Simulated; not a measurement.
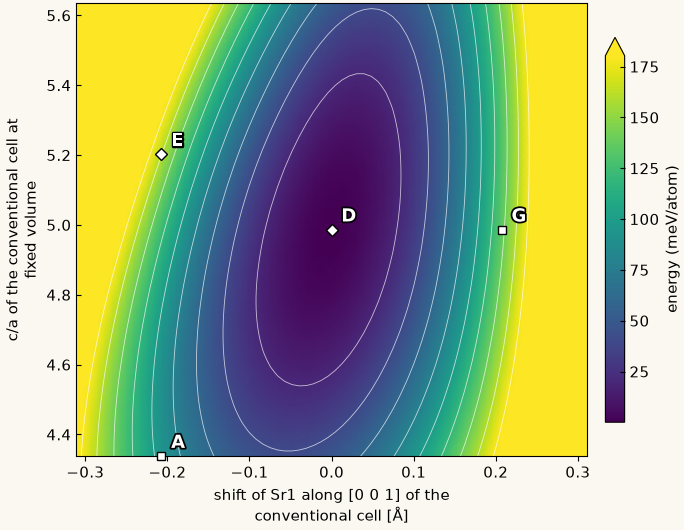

Sr₂HN (R-3m, No. 166; 4 atoms in the cell). 
- The energy is mapped over a free internal coordinate and the cell.
- Coordinates scanned: (1) shift of Sr1 along [0 0 1] of the conventional cell, Cartesian (0 0 1), its symmetry partners moved as symmetry demands (measured in the relaxed cell); (2) c/a of the conventional cell at fixed volume.
- Nothing is relaxed (all other coordinates fixed).
- Grid: 7 × 7 points.
- Points are written as (first, second).
- Energies: meV/atom, counted from the lowest grid point.
- The band gap closes in part of the range.
- Computed with DFT PBE, scalar-relativistic, plane waves, PAW. Settings: cutoff 520 eV, k-mesh 9×9×9, gaussian smearing 0.05 eV, no spin polarisation.

In the figure: a smooth colour map with a few white contour lines, one colour for all values above the top of the scale, lettered points. Between grid points the surface is interpolated.

**Is E the lowest point of the computed grid?**

No. E lies 161 meV/atom above the lowest grid point, which is at (0.000 Å, 4.986).

**What kind of point is each of D, E, G: minimum, saddle, maximum or slope?**

D: minimum; E: on a slope; G: on a slope. (In these two coordinates alone; a stationary point may lie a little off the grid point.)

**Rank the lettered points by energy, lowest first.**

D (0 meV/atom), A (94 meV/atom), G (136 meV/atom), E (161 meV/atom).

Time and hardware: the run behind this (4 atoms in its input) took 6.8 min (wall time) on one thread of Intel Xeon Platinum 8259CL (Skylake/Cascade Lake). Launch command: `dft run input.yaml --threads 1 --pin off --max-ram 2048MiB --backend cpu --events-out ev --progress --plain --runs-dir out`. The host was shared with other jobs. The program was a development build.
